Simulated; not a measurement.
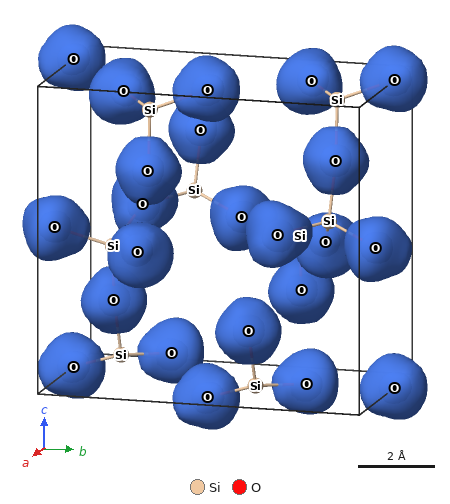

Figure. SiO$_{2}$. Isosurface of the ELF at 0.75 (blue), seen slightly off an axis. Core shells and regions of very low density are left out. Sticks mark near contacts.

Space group C222₁; a structure from a database of computed crystals, not necessarily the ambient phase.

Theory: DFT PBEsol, scalar-relativistic, plane waves, PAW.

Core electrons are frozen (PAW), and the valence fields are smoothed inside the atomic spheres.

**Describe the localisation domains.**

The ELF exceeds this value in 16 regions on O in which the atom's valence shell and bonds are merged, counted in one cell of 24 atoms. Regions shared between cells count once. Profiles from the grid: Si–O (1.61 Å): the ELF peaks at about 0.85 between the atoms (a polar covalent bond).

Time and hardware: a run of the PBEsol cell relaxation behind this (12 atoms in its input) took 12 min of wall time on 2 threads of AMD EPYC 7B13 (Zen 3), with a peak memory of 0.74 GiB. The host was shared, so the time is rough. The program was a development build.
